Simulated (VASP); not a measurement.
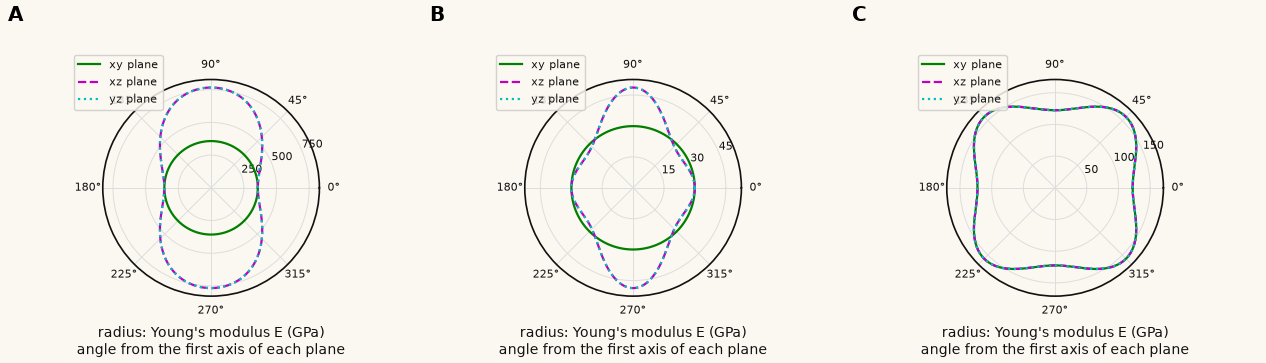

Each panel shows the Young's modulus as a function of direction in the xy, xz and yz planes for one of these solids: CuCl, P6_3mc (No. 186), 20.0 Å³/atom; Si, Fd-3m (No. 227), 20.4 Å³/atom; TaN, P6_3/mmc (No. 194), 10.9 Å³/atom.

Method: plane-wave DFT, no spin polarisation; elastic constants in Voigt order on the axes of the given cell (VASP 6.6.1). Level: PBE.

Question: Match the panels to the solids.

Answer: A is TaN (E along x, y, z: 357, 357, 767 GPa); B is CuCl (E along x, y, z: 29.9, 29.9, 48.7 GPa); C is Si (E along x, y, z: 122, 122, 122 GPa).

Run times: 3 timed runs behind this (PBE elastic-constant) needed 3.5 to 15 min of wall time each, on one MPI rank of AMD EPYC 7R43 (Zen 3) or Intel Xeon 6975P-C (Granite Rapids). Shared hosts.
